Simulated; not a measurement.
# Single-point calculation of ZnGa₂O₄

The run: single-point calculation of ZnGa₂O₄ (Fd-3m, 14 atoms in the cell). Method and program: DFT PBE, scalar-relativistic, plane waves, PAW, no spin polarisation.

The structure derives from a Materials Project entry. It belongs to a series of runs on one base structure; here: the perfect crystal in a cell of 14 atoms.

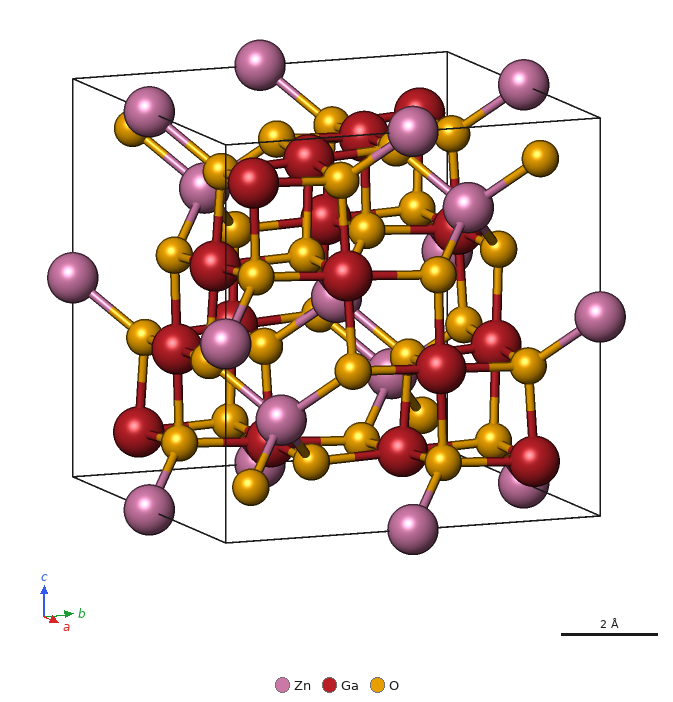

Figure 1. The structure as given in the input (ball-and-stick view of the cell 4 times as large as that of the calculation, set on its symmetry axes, seen slightly off an axis).

**Input**
```yaml
crystal:
  lattice:
    - [0.0, 4.2239121554, 4.2239121554]
    - [-4.2239121554, 4.2239121554, 0.0]
    - [-4.2239121554, 0.0, 4.2239121554]
  atoms:
    - { symbol: Zn, position: [0.5, 0.5, 0.5] }
    - { symbol: Zn, position: [0.25, 0.25, 0.25] }
    - { symbol: Ga, position: [0.875, 0.875, 0.375] }
    - { symbol: Ga, position: [0.875, 0.375, 0.875] }
    - { symbol: Ga, position: [0.875, 0.875, 0.875] }
    - { symbol: Ga, position: [0.375, 0.875, 0.875] }
    - { symbol: O, position: [0.113413466, 0.6597596019, 0.113413466] }
    - { symbol: O, position: [0.636586534, 0.636586534, 0.0902403981] }
    - { symbol: O, position: [0.0902403981, 0.636586534, 0.636586534] }
    - { symbol: O, position: [0.636586534, 0.636586534, 0.636586534] }
    - { symbol: O, position: [0.6597596019, 0.113413466, 0.113413466] }
    - { symbol: O, position: [0.113413466, 0.113413466, 0.113413466] }
    - { symbol: O, position: [0.636586534, 0.0902403981, 0.636586534] }
    - { symbol: O, position: [0.113413466, 0.113413466, 0.6597596019] }
basis:
  ecutwfc: 420
  xc_grid: 2
kpoints:
  mp_grid: { grid: [2, 2, 2], shift: [0.0, 0.0, 0.0] }
hamiltonian:
  xc: pbe
scf:
  occupations: { method: gaussian, width: 0.02 }
output:
  forces: true
  stress: true
  eigenvalues: true
```

Machine: 8 threads of Arm Neoverse V1, 24 GiB of memory available, shared host.

Launch command:
```bash
dft run input.yaml --threads 8 --pin off --max-ram 14336MiB --backend cpu --events-out ev --progress --plain --runs-dir out
```

**Log**
```
Engine: dft, aarch64-unknown-linux-gnu
Pseudopotentials: kind: paw
Pseudopotential: Zn, paw, valence charge 12, recommended cutoff 420 eV (normal), Zn.paw
Pseudopotential: Ga, paw, valence charge 13, recommended cutoff 420 eV (normal), Ga.paw
Pseudopotential: O, paw, valence charge 6, recommended cutoff 420 eV (normal), O.paw
Functional definition: PBE
  parameter kappa = 0.804
  parameter beta = 0.06672455060314922
  exchange = pbe_x(kappa = kappa, mu = beta*pi^2/3)
  correlation = pbe_c(beta = beta)
Crystal: 14 atoms, lattice volume = 150.721 Å³
Basis set: ecut = 420 eV, 2891 PW (Γ), exchange–correlation on 80×80×80 points (8 copies of the dense FFT grid, shifted against one another)
Bands: 76, of which v1, the nominal top of the filled ones, is band 62 counted from 1 (61 counted from 0)
Symmetry: 48 space group operations
Space group: Fd-3m (ITA 227), of the structure as read, at distance tolerance 5.3e-5 Å
k-points: 3 of 8
Non-local potential: Zn, projectors of the file, l = 0: 2, l = 1: 2, l = 2: 3, l = 3: 1
Non-local potential: Ga, projectors of the file, l = 0: 2, l = 1: 2, l = 2: 3, l = 3: 1
Non-local potential: O, projectors of the file, l = 0: 2, l = 1: 2, l = 2: 1
PAW form: soft (Blöchl's): semilocal exchange-correlation on the pseudo side does not see the compensation charge
PAW one-centre angular grid: Zn, 590 points (default); XC on 64 Gauss nodes
PAW one-centre angular grid: Ga, 590 points (default); XC on 64 Gauss nodes
PAW one-centre angular grid: O, 110 points (default); XC on 64 Gauss nodes
Initial density: superposition of atomic densities (neutral atoms: chi_scale 0, normalization atom), corrected by the library's trained network
Initial wavefunctions: pseudopotential atomic-orbital guess
Functional: x = pbe(κ = 0.804, μ = 0.2195149727645171), c = pbe(β = 0.06672455060314922)
SCF iter   1: F=—  HF=-26314.247010 eV  |F-HF|=—  |Δ(HF+E_count)|=         —  Δρ=1.27e-3  dr2=3.02e-3  ethr=1.77e-3  ⟨swp⟩=6.0  Hψ=798  notcnv=0  defer=7
preconditioner: auto → Resta (q_TF=auto, 2.641 Å⁻¹)  ε∞=5.3  [insulator: Δε(μ)=2.385 eV  Ē_g=16.306 eV  σ=0.020 eV  W_gap=1.00  n_scr=58 (ndim 8)  ℏωp=33.7 eV  f_vac=0.033  D(μ)=0.00/eV (n_scr^D=0)  ε∞_Penn≈5.3]
SCF iter   2: F=—  HF=-26314.248400 eV  |F-HF|=—  |Δ(HF+E_count)|=   1.39e-3  Δρ=6.52e-4  dr2=4.45e-4  ethr=2.43e-6  ⟨swp⟩=2.3  Hψ=475  notcnv=0  defer=17
SCF iter   3: F=—  HF=-26314.248725 eV  |F-HF|=—  |Δ(HF+E_count)|=   3.25e-4  Δρ=3.07e-4  dr2=1.59e-4  ethr=3.59e-7  ⟨swp⟩=2.7  Hψ=384  notcnv=0  defer=5
automatic band count: iteration 3 solves 72 bands in place of 76: the levels show a gap, and the empty bands left out lie too high to hold charge; the band table lists the bands solved (type scf.n_extra_bands for more)
SCF iter   4: F=—  HF=-26314.248831 eV  |F-HF|=—  |Δ(HF+E_count)|=   1.05e-4  Δρ=1.16e-4  dr2=1.58e-5  ethr=1.28e-7  ⟨swp⟩=2.0  Hψ=313  notcnv=0  defer=5
SCF iter   5: F=—  HF=-26314.248769 eV  |F-HF|=—  |Δ(HF+E_count)|=   6.12e-5  Δρ=4.39e-5  dr2=2.73e-6  ethr=1.27e-8  ⟨swp⟩=2.0  Hψ=311  notcnv=0  defer=5
SCF iter   6: F=—  HF=-26314.248774 eV  |F-HF|=—  |Δ(HF+E_count)|=   4.29e-6  Δρ=1.47e-5  dr2=3.09e-7  ethr=2.20e-9  ⟨swp⟩=2.0  Hψ=394  notcnv=0  defer=5
SCF iter   7: F=-26314.248774 eV  HF=-26314.248774 eV  |F-HF|=3.96e-8  |Δ(HF+E_count)|=   2.42e-7  Δρ=7.80e-6  dr2=4.46e-8  ethr=8.06e-11  ⟨swp⟩=9.0  Hψ=920  notcnv=0
SCF 1 converged in 7 iterations: F = -26314.248774 eV  dr2 = 4.46e-8
  greatest PAW one-centre occupation: 0.998 electrons in one spin orbital (limit 2), on the Ga atom at site 4 (counted from 0), in its partial waves of l = 2
```

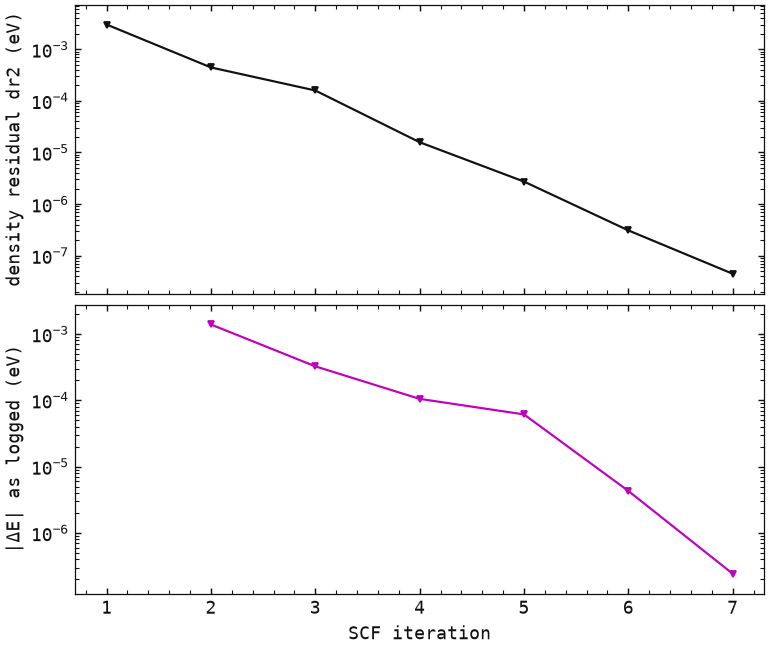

Figure 2. Convergence of the self-consistent field: density residual dr2 and size of the energy change against the SCF iteration. The residual falls at every step.

```
SCF converged after 7 iterations
Free energy (F): -26314.248774 eV
Harris-Foulkes:  -26314.248774 eV  (|F-HF|=3.96e-8)
Internal energy: -26314.248774 eV  (E = F + TS)
E sigma→0 (E₀):  -26314.248774 eV
Fermi energy:    8.823279 eV
--- Per-component energies (eV) ---
  E_band       = -7.388641
  E_kinetic    = 2128.656915
  E_local      = -13128.126959  (includes V_loc(G=0)·N_el)
  E_nonlocal   = 3358.781645
  E_hartree    = 5761.972806
  E_xc         = -1130.806409
  E_vxc        = -1078.236731  (∫ρ·V_xc dr)
  E_paw        = -12927.841988  (= ΣΔE_a)
  E_vpaw       = -2812.445534  (= ΣTr[D̂ρ^β])
  E_aug_tail   = 0.018547  (compensation charges beyond the density's cutoff)
  E_ewald      = -10376.903331
  E_smearing   = -0.000000  (= −TS)
  E_closure    = -0.000000  (closes the sum)
  Σ components = -26314.248774   (vs F -26314.248774, Δ=0.00e0)
--- Forces (eV/Å), atoms counted from 1 ---
  atom   1  Zn     0.00000000    -0.00000000    -0.00000000
  atom   2  Zn    -0.00000000     0.00000000    -0.00000000
  atom   3  Ga     0.00000000    -0.00000000    -0.00000000
  atom   4  Ga     0.00000000     0.00000000    -0.00000000
  atom   5  Ga     0.00000000     0.00000000     0.00000000
  atom   6  Ga     0.00000000    -0.00000000    -0.00000000
  atom   7  O     -0.00917226     0.00917226    -0.00917226
  atom   8  O      0.00917226     0.00917226    -0.00917226
  atom   9  O     -0.00917226    -0.00917226    -0.00917226
  atom  10  O     -0.00917226     0.00917226     0.00917226
  atom  11  O      0.00917226     0.00917226     0.00917226
  atom  12  O      0.00917226    -0.00917226    -0.00917226
  atom  13  O      0.00917226    -0.00917226     0.00917226
  atom  14  O     -0.00917226    -0.00917226     0.00917226
  max |Σ_I F_I| component: 2.60e-17 eV/Å
--- Stress (GPa, compression-positive) ---
       -0.007602       0.000000      -0.000000
        0.000000      -0.007602       0.000000
       -0.000000       0.000000      -0.007602
  P = ⅓ Tr σ = -0.0076 GPa (-0.076 kbar)
--- Band table (eV) ---
  k-point 0: bands = ["-10.7100", "-9.3384", "-9.1932", "-9.1932", "-9.1932", "-8.9583", "-8.9583", "-8.9583", "-4.9646", "-4.9351", "-4.9351", "-4.7832", "-4.7832", "-4.7832", "-4.7779", "-4.7779", "-4.7779", "-4.6770", "-4.6770", "-4.6059", "-4.6059", "-4.6059", "-4.5226", "-4.5226", "-4.5226", "-3.9750", "-3.9750", "-3.9750", "1.7459", "1.8067", "1.8067", "1.8067", "2.1593", "2.4816", "2.4816", "3.3525", "3.3525", "3.3525", "3.4575", "3.4575", "3.4575", "3.7576", "3.7576", "4.4703", "4.4703", "5.4771", "5.4771", "5.4771", "5.8097", "5.8097", "5.8097", "7.4019", "7.4019", "7.4323", "7.4323", "7.4323", "7.4393", "7.4393", "7.4393", "7.5154", "7.5154", "7.5154", "10.0124", "13.5816", "13.5816", "13.5816", "13.8988", "15.1066", "15.1066", "15.1066", "15.8754", "17.9338"]
  k-point 1: bands = ["-10.3131", "-9.7818", "-9.1760", "-9.1760", "-9.1695", "-9.0851", "-8.9912", "-8.9912", "-4.8734", "-4.8734", "-4.8627", "-4.7855", "-4.7526", "-4.7162", "-4.7162", "-4.6984", "-4.6849", "-4.6849", "-4.6529", "-4.6529", "-4.6106", "-4.6106", "-4.5227", "-4.5036", "-4.5036", "-4.2977", "-4.2977", "-3.9910", "1.9967", "1.9967", "2.0530", "2.1134", "2.9107", "3.0787", "3.0787", "3.2328", "3.5251", "3.5251", "3.5749", "3.5749", "3.8764", "3.8764", "3.8803", "3.8803", "4.3248", "4.9849", "5.3415", "5.4069", "5.4069", "5.6977", "5.6977", "5.9782", "6.0498", "6.6358", "6.6358", "6.8491", "6.8491", "7.1324", "7.4306", "7.4306", "7.6338", "7.6338", "12.7833", "13.0437", "14.6620", "14.9433", "14.9433", "15.0596", "16.0797", "16.0797", "17.3936", "18.1134"]
  k-point 2: bands = ["-10.0103", "-10.0103", "-9.1770", "-9.1770", "-9.1673", "-9.1673", "-9.0174", "-9.0174", "-4.8112", "-4.8112", "-4.8086", "-4.8086", "-4.7582", "-4.7582", "-4.6984", "-4.6984", "-4.6784", "-4.6784", "-4.6643", "-4.6643", "-4.6241", "-4.6241", "-4.5067", "-4.5067", "-4.4670", "-4.4670", "-4.1465", "-4.1465", "2.1223", "2.1223", "2.1895", "2.1895", "3.0231", "3.0231", "3.3666", "3.3666", "3.3827", "3.3827", "3.7232", "3.7232", "3.9434", "3.9434", "4.2996", "4.2996", "4.6851", "4.6851", "5.1988", "5.1988", "5.3608", "5.3608", "5.5760", "5.5760", "5.9033", "5.9033", "6.3573", "6.3573", "6.9655", "6.9655", "7.4197", "7.4197", "7.4950", "7.4950", "13.5399", "13.5399", "15.1660", "15.1660", "15.2903", "15.2903", "16.2045", "16.2045", "18.0655", "18.0655"]
```

**Summary**

| quantity | value |
| --- | --- |
| outcome | converged |
| space group (tolerance 0.01 Å) | Fd-3m (227) |
| electrons treated | 124 |
| free energy | −26314.2488 eV |
| Fermi energy | 8.823 eV |
| gap on the k-point mesh | 2.38 eV |
| pressure | −0.01 GPa |
| largest force (length of the vector) | 0.016 eV/Å |
| wall time | 0.59 s (CPU time 3.2 s) |
| peak memory | 0.47 GiB |

**Notes**

The k-point mesh is coarse for a cell of this size, so the results may not be converged.
